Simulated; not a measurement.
## Ir4O: single-point calculation

The run: single-point calculation of Ir4O (slab, 5 atoms in the cell). Method and program: DFT, LDA, plane waves, PAW, no spin polarisation.

The structure derives from an entry of the Crystallography Open Database. Figures and captions count atoms from 1; the log counts them from 0 in places.

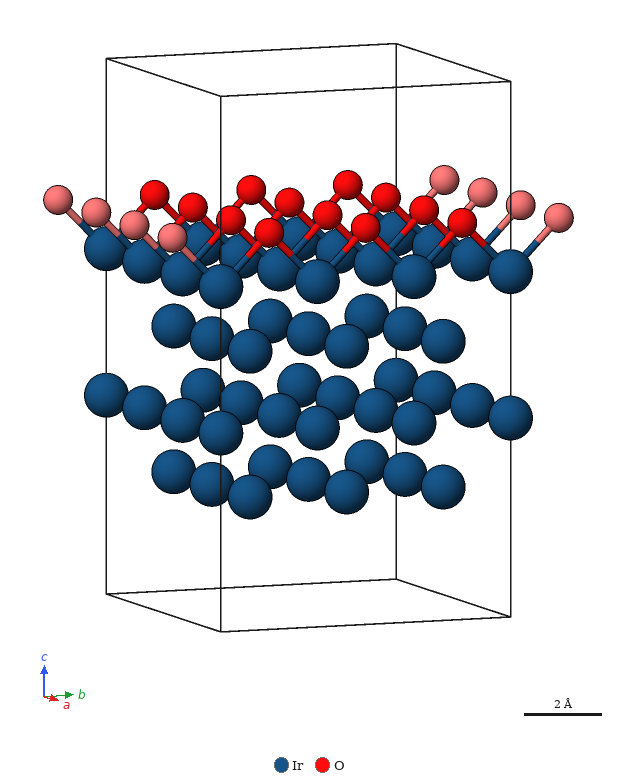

The structure (ball-and-stick view of the 3 × 3 repeat of the cell, with the vacuum cut short, seen slightly off an axis; neighbours outside the cell are drawn fainter). An atom can appear more than once, as a periodic image.

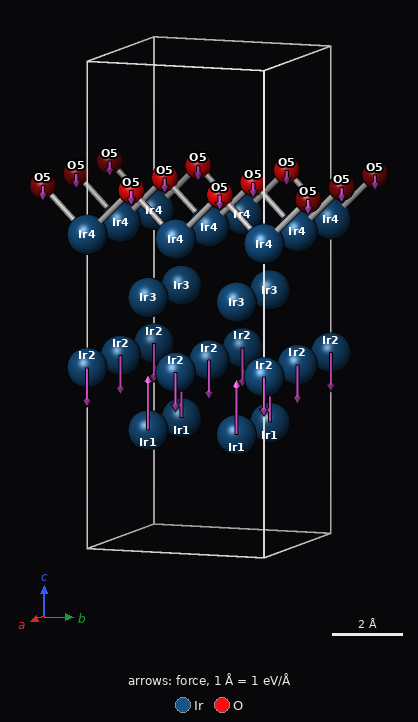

Forces on the atoms as pink arrows (ball-and-stick view of the 2 × 2 repeat of the cell, with the vacuum cut short, seen slightly off an axis; neighbours outside the cell are drawn fainter; atoms are numbered from 1 in the order of the input); the smallest are left out. The largest act on Ir1 (1.63 eV/Å); Ir2 (1.17 eV/Å). The geometry is not a stationary point of this energy.

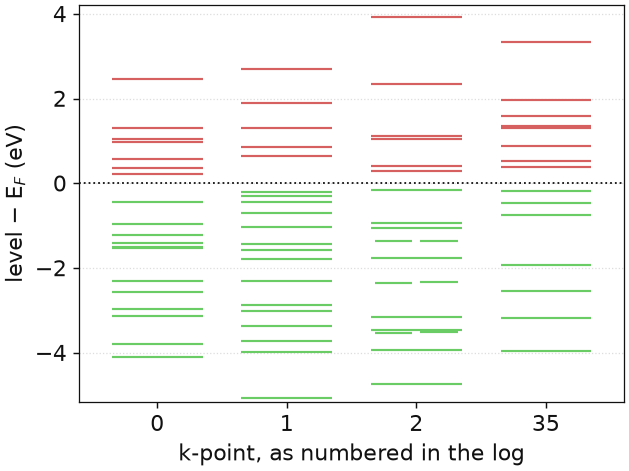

Kohn–Sham levels near the Fermi level (dotted) at the few k-points that the log prints; levels within 0.02 eV of each other stand side by side. The system is metallic on the full mesh.

These pictures come from the run below.

The input
```yaml
crystal:
  lattice:
    - [2.7182807111, 0.0, 0.0]
    - [0.0, 2.7182807111, 0.0]
    - [0.0, 0.0, 24.766344172]
  atoms:
    - { symbol: Ir, position: [0.5, 0.5, 0.3432076991] }
    - { symbol: Ir, position: [0.0, 0.0, 0.4208176488] }
    - { symbol: Ir, position: [0.5, 0.5, 0.4986072769] }
    - { symbol: Ir, position: [0.0, 0.0, 0.5769583437] }
    - { symbol: O, position: [0.0, 0.5, 0.6316139935] }
basis:
  xc_grid: 3
kpoints:
  mp_grid: { grid: [11, 11, 1] }
hamiltonian:
  xc: lda
scf:
  occupations: { method: gaussian, width: 0.1 }
output:
  forces: true
  eigenvalues: true
efield:
  axis: 3
  dipole_correction: true
  ramp_width: 0.04
```

Run as:
```bash
dft run input.yaml --threads 2 --pin off --max-ram 5120MiB --backend cpu --events-out ev --progress --plain --runs-dir out
```

The program's output
```
Engine: dft, x86_64-unknown-linux-gnu
Pseudopotentials: kind: paw
Pseudopotential: Ir, paw, valence charge 17, recommended cutoff 420 eV (normal), Ir.paw
Pseudopotential: O, paw, valence charge 6, recommended cutoff 420 eV (normal), O.paw
Functional definition: SPW92
  exchange = slater_x
  correlation = pw_c
Crystal: 5 atoms, lattice volume = 183.000 Å³
Basis set: ecut = 420 eV, 3671 PW (Γ), exchange–correlation on 60×60×540 points (27 copies of the dense FFT grid, shifted against one another)
Bands: 45, of which v1, the nominal top of the filled ones, is band 37 counted from 1 (36 counted from 0)
Symmetry: 4 space group operations
Space group: Pmm2 (ITA 25), of the structure as read, at distance tolerance 5.7e-5 Å
k-points: 36 of 121
Non-local potential: Ir, projectors of the file, l = 0: 3, l = 1: 2, l = 2: 2, l = 3: 1
Non-local potential: O, projectors of the file, l = 0: 2, l = 1: 2, l = 2: 1
PAW form: soft (Blöchl's): semilocal exchange-correlation on the pseudo side does not see the compensation charge
PAW frozen core: Ir, regenerated for the run's functional, and the local potential with it (the file was generated under x = pbe(κ = 0.804, μ = 0.2195149727645171), c = pbe(β = 0.06672455060314922))
PAW frozen core: O, regenerated for the run's functional, and the local potential with it (the file was generated under x = pbe(κ = 0.804, μ = 0.2195149727645171), c = pbe(β = 0.06672455060314922))
PAW one-centre angular grid: Ir, 590 points (default); XC on 64 Gauss nodes
PAW one-centre angular grid: O, 110 points (default); XC on 64 Gauss nodes
Initial density: superposition of atomic densities (neutral atoms: chi_scale 0, normalization atom), corrected by the library's trained network
Initial wavefunctions: pseudopotential atomic-orbital guess
Functional: x = slater, c = lda
SCF iter   1: F=—  HF=-47204.892274 eV  |F-HF|=—  |Δ(HF+E_count)|=         —  Δρ=2.64e-2  dr2=1.48e1  ethr=1.77e-3  p=-0.103 e·Å  D=-1.02e-1 V/Å  ΔV_dip=2.53 eV  dr2_dipole=6.41e0  V_vac-E_F(+/−)=7.82/5.29 eV  ⟨swp⟩=9.2  Hψ=8190  notcnv=0
efield: sawtooth ramp at fractional position 0.9674 (placed from the atoms, in the widest stretch of the axis that holds none; the zero of the levels goes with the place), width 0.0400; the density the first Hamiltonian is built on has a dipole p = -0.103 e·Å; the dipole correction subtracts the counter field D = -1.02e-1 V/Å, which shifts the + side's vacuum level by +2.53 eV against the − side's; the planar-averaged density in the ramp window peaks in size at 5.5e-6 e/Å³
preconditioner: auto → LDOS  [metal: Δε(μ)=0.021 eV  Ē_g=7.311 eV  σ=0.100 eV  W_gap=0.12  n_scr=30 (ndim 8)  ℏωp=17.8 eV  f_vac=0.595  D(μ)=4.25/eV (n_scr^D=16)  β→1.0]
SCF iter   2: F=—  HF=-47204.670850 eV  |F-HF|=—  |Δ(HF+E_count)|=   2.21e-1  Δρ=8.50e-3  dr2=1.41e0  ethr=1.77e-3  p=-0.060 e·Å  D=-5.92e-2 V/Å  ΔV_dip=1.47 eV  dr2_dipole=5.34e-1  V_vac-E_F(+/−)=7.57/6.10 eV  ⟨swp⟩=2.0  Hψ=2098  notcnv=0  defer=65
SCF iter   3: F=—  HF=-47204.669890 eV  |F-HF|=—  |Δ(HF+E_count)|=   9.60e-4  Δρ=2.08e-3  dr2=1.92e-2  ethr=1.77e-3  p=-0.069 e·Å  D=-6.82e-2 V/Å  ΔV_dip=1.69 eV  dr2_dipole=7.00e-3  V_vac-E_F(+/−)=7.57/5.88 eV  ⟨swp⟩=1.4  Hψ=1573  notcnv=0  defer=65
SCF iter   4: F=—  HF=-47204.670600 eV  |F-HF|=—  |Δ(HF+E_count)|=   7.10e-4  Δρ=7.82e-4  dr2=1.36e-3  ethr=2.60e-5  p=-0.068 e·Å  D=-6.74e-2 V/Å  ΔV_dip=1.67 eV  dr2_dipole=1.17e-5  V_vac-E_F(+/−)=7.59/5.92 eV  ⟨swp⟩=2.2  Hψ=2188  notcnv=0  defer=65
SCF iter   5: F=—  HF=-47204.670715 eV  |F-HF|=—  |Δ(HF+E_count)|=   1.15e-4  Δρ=1.89e-4  dr2=9.05e-5  ethr=1.84e-6  p=-0.067 e·Å  D=-6.67e-2 V/Å  ΔV_dip=1.65 eV  dr2_dipole=1.20e-7  V_vac-E_F(+/−)=7.58/5.93 eV  ⟨swp⟩=2.2  Hψ=2306  notcnv=0  defer=65
SCF iter   6: F=—  HF=-47204.670833 eV  |F-HF|=—  |Δ(HF+E_count)|=   1.17e-4  Δρ=6.15e-5  dr2=1.29e-5  ethr=1.22e-7  p=-0.067 e·Å  D=-6.61e-2 V/Å  ΔV_dip=1.64 eV  dr2_dipole=2.05e-6  V_vac-E_F(+/−)=7.57/5.93 eV  ⟨swp⟩=2.1  Hψ=2537  notcnv=0  defer=65
SCF iter   7: F=—  HF=-47204.670836 eV  |F-HF|=—  |Δ(HF+E_count)|=   3.08e-6  Δρ=1.75e-5  dr2=1.62e-6  ethr=1.74e-8  p=-0.067 e·Å  D=-6.61e-2 V/Å  ΔV_dip=1.64 eV  dr2_dipole=1.35e-7  V_vac-E_F(+/−)=7.57/5.93 eV  ⟨swp⟩=2.5  Hψ=2543  notcnv=0  defer=65
SCF iter   8: F=—  HF=-47204.670836 eV  |F-HF|=—  |Δ(HF+E_count)|=   4.21e-7  Δρ=5.77e-6  dr2=1.09e-7  ethr=2.19e-9  p=-0.067 e·Å  D=-6.61e-2 V/Å  ΔV_dip=1.64 eV  dr2_dipole=7.80e-12  V_vac-E_F(+/−)=7.57/5.93 eV  ⟨swp⟩=2.4  Hψ=2482  notcnv=0  defer=65
SCF iter   9: F=-47204.670837 eV  HF=-47204.670836 eV  |F-HF|=9.44e-8  |Δ(HF+E_count)|=   3.16e-7  Δρ=1.48e-6  dr2=4.94e-9  ethr=1.35e-10  p=-0.067 e·Å  D=-6.61e-2 V/Å  ΔV_dip=1.64 eV  dr2_dipole=1.99e-11  V_vac-E_F(+/−)=7.57/5.93 eV  ⟨swp⟩=14.8  Hψ=7540  notcnv=0
SCF 1 converged in 9 iterations: F = -47204.670837 eV  dr2 = 4.94e-9
  greatest PAW one-centre occupation: 1.000 electrons in one spin orbital (limit 2), on the Ir atom at site 3 (counted from 0), in its partial waves of l = 0
SCF converged after 9 iterations
Free energy (F): -47204.670837 eV
Harris-Foulkes:  -47204.670836 eV  (|F-HF|=9.44e-8)
Internal energy: -47204.646650 eV  (E = F + TS)
E sigma→0 (E₀):  -47204.658743 eV
Entropy (-TS):   -0.024186 eV (-4.837 meV/atom)
Fermi energy:    3.715293 eV
Dipole field:    D = -0.066111 V/Å  (p = -0.066860 e·Å, saw-weighted, corrected)
Work function:   Φ+ = 7.5720 eV   Φ− = 5.9346 eV
Levels:          The Fermi level and band energies are counted from a zero that moves with the ramp; work functions are not
--- Per-component energies (eV) ---
  E_band       = -1850.579426
  E_kinetic    = 2658.534021
  E_local      = -126825.186357  (includes V_loc(G=0)·N_el)
  E_nonlocal   = 369.875532
  E_hartree    = 62110.939251
  E_xc         = -1132.949965
  E_vxc        = -1285.914631  (∫ρ·V_xc dr)
  E_paw        = -35958.873277  (= ΣΔE_a)
  E_vpaw       = -988.136934  (= ΣTr[D̂ρ^β])
  E_aug_tail   = 0.002502  (compensation charges beyond the density's cutoff)
  E_efield     = 0.002210  (sawtooth field / dipole correction)
  E_vefield    = -1.642202  (∫n·V_field dr)
  E_ewald      = 51571.266103
  E_core_change = 1.743330  (= ΣΔE_core)
  E_smearing   = -0.024186  (= −TS)
  E_closure    = -0.000000  (closes the sum)
  Σ components = -47204.670837   (vs F -47204.670837, Δ=0.00e0)
--- Forces (eV/Å), atoms counted from 1 ---
  atom   1  Ir     0.00000000     0.00000000     1.62778484
  atom   2  Ir     0.00000000     0.00000000    -1.17004799
  atom   3  Ir     0.00000000     0.00000000    -0.01492160
  atom   4  Ir     0.00000000     0.00000000     0.03252692
  atom   5  O      0.00000000     0.00000000    -0.47534331
  max |Σ_I F_I| component: 1.15e-6 eV/Å
--- Band table (eV; the first three rows and the last of 36) ---
  k-point 0: bands = ["-89.6228", "-89.1982", "-89.1339", "-88.4029", "-46.6231", "-46.3533", "-46.1632", "-45.9782", "-45.8235", "-45.8230", "-45.8096", "-45.6726", "-45.6613", "-45.0800", "-45.0110", "-45.0099", "-15.4893", "-6.5173", "-4.6669", "-4.1190", "-3.3768", "-3.1468", "-2.6499", "-2.2972", "-1.4901", "-0.3877", "-0.0884", "0.5825", "0.7515", "1.1586", "1.3982", "2.1926", "2.2217", "2.3090", "2.4981", "2.7548", "3.2789", "3.9253", "4.0635", "4.2936", "4.6933", "4.7543", "5.0306", "6.1724", "9.4545"]
  k-point 1: bands = ["-89.6209", "-89.1959", "-89.1328", "-88.4012", "-46.6163", "-46.3951", "-46.1557", "-45.9737", "-45.8829", "-45.8187", "-45.7838", "-45.6936", "-45.6731", "-45.0774", "-45.0411", "-45.0088", "-15.4439", "-6.3116", "-4.4937", "-3.8945", "-3.2659", "-2.9569", "-2.5894", "-2.4066", "-1.3585", "-0.2592", "-0.0122", "0.3386", "0.7061", "0.8347", "1.4179", "1.9246", "2.1302", "2.2787", "2.6812", "3.0236", "3.2835", "3.4135", "3.4972", "4.3589", "4.5600", "5.0207", "5.6098", "6.4209", "9.6576"]
  k-point 2: bands = ["-89.6159", "-89.1897", "-89.1298", "-88.3968", "-46.5990", "-46.5003", "-46.1445", "-45.9814", "-45.9615", "-45.8051", "-45.7815", "-45.7703", "-45.6750", "-45.1252", "-45.0698", "-45.0030", "-15.3305", "-5.7620", "-4.1598", "-3.3562", "-2.9415", "-2.6667", "-2.5062", "-2.0811", "-1.0127", "-0.2224", "0.1797", "0.1972", "0.2393", "0.5590", "1.3718", "1.3757", "1.9420", "2.3420", "2.3606", "2.6538", "2.7769", "3.5546", "4.0125", "4.1168", "4.7549", "4.8210", "6.0599", "7.6429", "10.1840"]
  k-point 35: bands = ["-89.5795", "-89.1478", "-89.1005", "-88.3616", "-46.7637", "-46.4777", "-46.3527", "-46.2285", "-46.2043", "-46.0108", "-45.9797", "-45.9126", "-45.9000", "-45.3590", "-45.3579", "-45.0407", "-14.5984", "-3.9208", "-3.8033", "-3.1048", "-3.0002", "-2.9336", "-2.3450", "-1.7320", "-1.5076", "-1.4482", "-0.2398", "0.5273", "1.1803", "1.7891", "2.9574", "3.2544", "3.5387", "4.1044", "4.2434", "4.6023", "5.0117", "5.0768", "5.2931", "5.6725", "7.0483", "8.5124", "9.9254", "11.1879", "11.8523"]
```

Key numbers

```tsv
quantity	value
outcome	converged
electrons treated	74
free energy	−47204.6708 eV
Fermi energy	3.715 eV
gap on the k-point mesh	none (metallic)
largest force (length of the vector)	1.628 eV/Å
hardware	2 threads of Intel Xeon @ 2.50GHz (Skylake/Cascade Lake), 32 GiB of memory available, shared host
wall time	15 s (CPU time 30 s)
peak memory	0.53 GiB
```

Notes

Settings noted for this run: hamiltonian.xc set to lda (from r2scan); basis.xc_grid set to 3; basis.ecutwfc removed. Spin–orbit coupling is left out, which matters for Ir.
